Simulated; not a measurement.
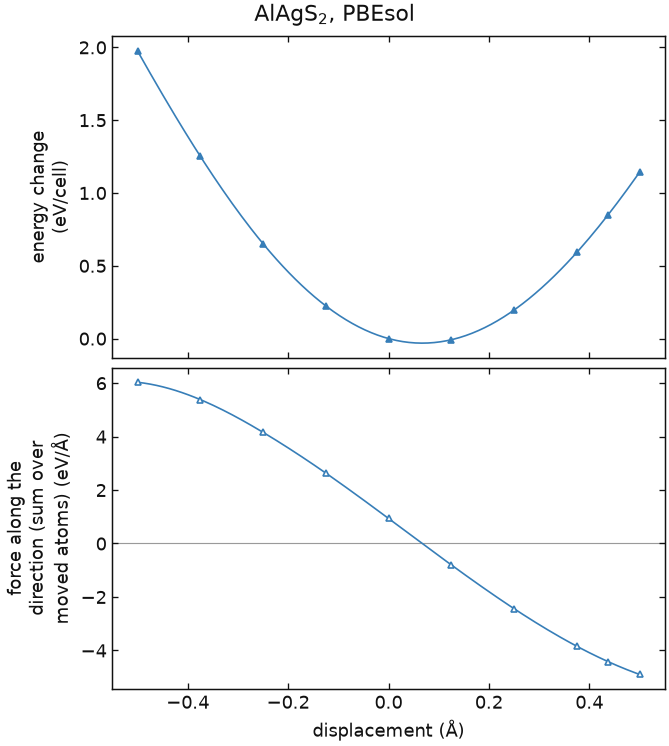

The plot gives the computed energy change and force along the direction (sum over moved atoms) against displacement for AlAgS₂, space group P3m1 (No. 156).

Structure:
```
CELL_PARAMETERS angstrom
3.50000 0.00000 0.00000
-1.75000 3.03109 0.00000
0.00000 0.00000 6.84000
ATOMIC_POSITIONS crystal
Al 0.00000 0.00000 0.00000
Ag 0.33333 0.66667 0.54500
S 0.33333 0.66667 0.18600
S 0.66667 0.33333 0.81400
```

Computed with an electronic-structure code: all atoms of one element of a crystal moved along a line, all else fixed, by plane-wave density functional theory with PAW datasets, free energies less that of the undisturbed cell; scalar-relativistic. Level: PBEsol, no spin polarisation.

wave cutoff 420 eV; k mesh 9×9×4; occupations Gaussian; smearing width 0.05 eV; k shift (0, 0, 0) (mesh steps); start as given; moved element Al; direction (0, 0, 1) (Cartesian unit vector).

### Does the undistorted structure sit at the bottom of the curve?

No: the energy falls towards positive values, so the start isn't a stationary minimum along this path.

### Where is the energy change lowest, and are there other minima?

The lowest computed point is at displacement 0.1250 Å (−0.01 eV/cell), and no other minimum shows.

Limits of the calculation: gap closes along the scan on a mesh chosen for the insulator; odd k mesh can miss points on the zone edge; reference crystal is not relaxed.

The computed values:

```csv
displacement (Å),energy change (eV/cell),force along the direction (sum over moved atoms) (eV/Å)
-0.5000,1.97,6.0
-0.3750,1.25,5.4
-0.2500,0.65,4.2
-0.1250,0.22,2.6
0.0000,0.00,0.9
0.1250,-0.01,-0.8
0.2500,0.20,-2.4
0.3750,0.59,-3.8
0.4375,0.85,-4.4
0.5000,1.14,-4.9
```

Time and hardware: 10 of the runs behind this (PBEsol single point; inputs of 4 atoms) needed 3.6 to 4 s of wall time each (median 3.8 s), on one thread (processor not recorded). The program was a development build.
